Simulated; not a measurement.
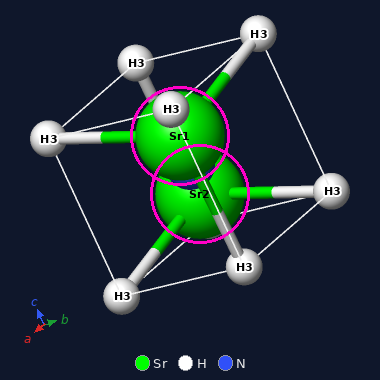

The system is Sr₂HN (R-3m, No. 166; 4 atoms in the cell); the picture shows the reference structure. The energy is mapped over a free internal coordinate and the cell. The first coordinate is: shift of Sr1 along [0 0 1] of the conventional cell, Cartesian (0 0 1), its symmetry partners moved as symmetry demands (measured in the relaxed cell); the second: c/a of the conventional cell at fixed volume. Nothing is relaxed (all other coordinates fixed). Grid: 7 × 7 points. Points are written as (first, second). Energies: meV/atom, counted from the lowest grid point. The band gap closes in part of the range. Level of theory: DFT PBE, scalar-relativistic, plane waves, PAW. Settings: cutoff 520 eV, k-mesh 9×9×9, gaussian smearing 0.05 eV, no spin polarisation.

Its coordinates:

```
CELL_PARAMETERS angstrom
1.90940 1.10239 6.34682
-1.90940 1.10239 6.34682
0.00000 -2.20478 6.34682
ATOMIC_POSITIONS crystal
Sr 0.76155 0.76155 0.76155
Sr 0.23845 0.23845 0.23845
H 0.00000 0.00000 0.00000
N 0.50000 0.50000 0.50000
```

The input of one point:

```yaml
crystal:
  lattice:
    - [1.9093961547, 1.1023903839, 6.3468174608]
    - [-1.9093961547, 1.1023903839, 6.3468174608]
    - [0.0, -2.2047807678, 6.3468174608]
  atoms:
    - { symbol: Sr, position: [0.7615542329, 0.7615542329, 0.7615542329] }
    - { symbol: Sr, position: [0.2384457671, 0.2384457671, 0.2384457671] }
    - { symbol: H, position: [0.0, 0.0, 0.0] }
    - { symbol: "N", position: [0.5, 0.5, 0.5] }
basis:
  ecutwfc: 520.0
kpoints:
  mp_grid: { grid: [9, 9, 9] }
hamiltonian:
  xc: pbe
scf:
  occupations: { method: gaussian, width: 0.05 }
output:
  forces: true
  stress: true
  eigenvalues: true
  write_density: true
  write_potential: true
  elf: true
  volumetric_format: npy
```

Range: shift of Sr1 along [0 0 1] of the conventional cell, Cartesian (0 0 1), its symmetry partners moved as symmetry demands (measured in the relaxed cell) from −0.311 to 0.311 Å; c/a of the conventional cell at fixed volume from 4.338 to 5.634.

Question: What landscape does the calculation give?

Answer: The lowest grid point is at (0.000 Å, 4.986). No other kind of well shows on this grid. The highest grid point, (−0.311 Å, 5.634), lies 448 meV/atom above the lowest. Round the minimum the valley is somewhat tilted: raising the first coordinate shifts the best value of the second coordinate upwards (coupling k₁₂/√(k₁₁k₂₂) about −0.4).

```
second ↓, first →  −0.311  −0.207  −0.104  0.000  0.104  0.207  0.311
            5.634     448     270     129     52     53    144    327
            5.418     381     210      84     23     37    134    313
            5.202     320     161      52      6     31    131    305
            4.986     268     124      32      0     34    136    301
            4.770     228     101      25      6     47    148    304
            4.554     201      91      30     22     68    166    311
            4.338     187      94      47     48     97    191    323
```

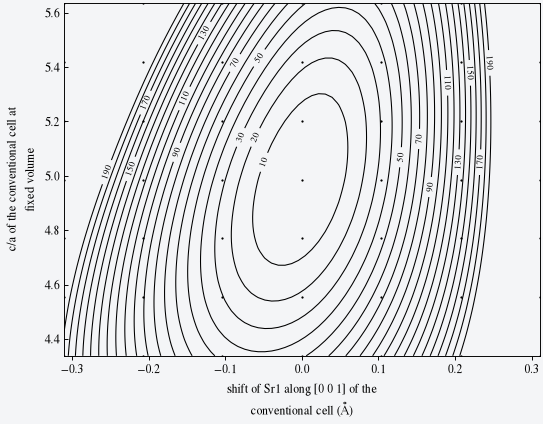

In the figure: contour lines labelled in meV/atom (none above 190), dots at the grid points. Between grid points the surface is interpolated.

Time for the 49 points that were run: 6.8 min on 1 thread of Intel(R) Xeon(R) Platinum 8259CL CPU @ 2.50GHz (Skylake/Cascade Lake), on a shared host.
